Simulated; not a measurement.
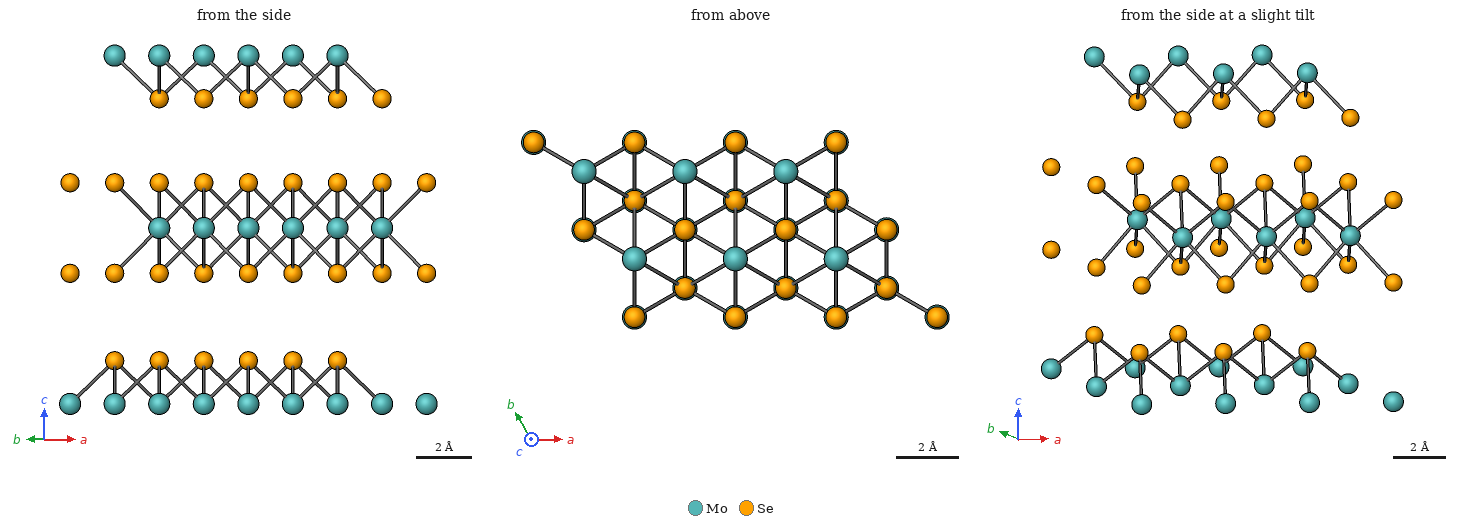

A ball-and-stick picture of a periodic slab, seen from the side, from above and from the side at a slight tilt. The surface normal points up in side views; the vacuum is left out. 3×2 cells are drawn in the plane, with atoms at the edges repeated.

The cell holds 3 Mo, 4 Se. The slab was cut from bulk MoSe2 (R3m).

### Which species face the vacuum on either side?

The top face ends in Mo, the bottom face in Mo. The two faces are alike.

### Estimate the thickness.

About 13 Å from the lowest to the highest atom.

### What is the stacking of atomic planes, top to bottom?

Seven planes: Mo / Se / Se / Mo / Se / Se / Mo.

### What facet is shown?

(0 0 1).

The model was built from a structure based on an entry of the Crystallography Open Database, from which, or from its relaxed cell, a slab was cut. The atoms were relaxed in a fixed cell with the program, DFT PBEsol, scalar-relativistic, plane waves, PAW.

Time and hardware: the PBEsol relaxation behind this (7 atoms in its input) took 2.7 min of wall time on one thread of Intel Xeon Platinum 8259CL (Skylake/Cascade Lake), with a peak memory of 0.61 GiB. The host was shared, so the time is rough. The program was a development build.
